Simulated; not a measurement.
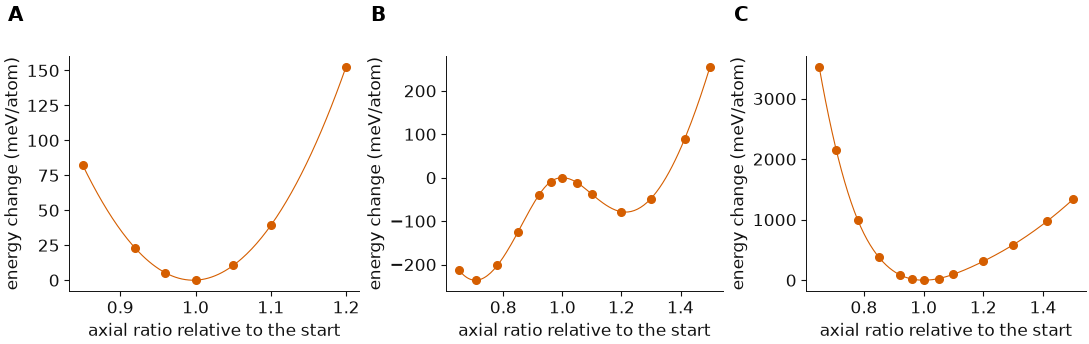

Each panel shows the energy change against relative axial ratio for one of these solids: HfN, Fm-3m (No. 225), 11.5 Å³/atom, path tetragonal; Ta, Fm-3m (No. 225), 18.8 Å³/atom, path tetragonal; TaRu, Cmmm (No. 65), 16.1 Å³/atom, path axial.

Method: deformation of a crystal at fixed volume, lengths along the axis scaled against those across it, fractional coordinates fixed, by plane-wave density functional theory with PAW datasets, free energies less that of the undisturbed cell, pressure positive in compression; scalar-relativistic. Level: PBEsol, no spin polarisation.

**Which panel belongs to which solid?**

A is TaRu (energy change from 0 meV/atom to 153 meV/atom); B is Ta (energy change from −236 meV/atom to 256 meV/atom); C is HfN (energy change from 0 meV/atom to 3527 meV/atom).

For HfN, limits of the calculation: atoms far too close at some points of the scan; no spin polarisation, a magnetic state may lie lower; reference crystal is not relaxed.

For Ta, limits of the calculation: reference crystal is not relaxed.

For TaRu, limits of the calculation: reference crystal is not relaxed; shape and atomic fractions are frozen while scaling, which makes layered, chain and framework solids too stiff.

Run times: 33 of the runs behind this (PBEsol single point) took 5.3 to 52 s of wall time each (median 15 s), on one thread of various Arm Neoverse and Intel Xeon processors. Launch command: `dft run input.yaml --threads 1 --pin off --max-ram 2560MiB --backend cpu --events-out ev --progress --plain --runs-dir out`. The hosts were shared with other jobs. The program was a development build.
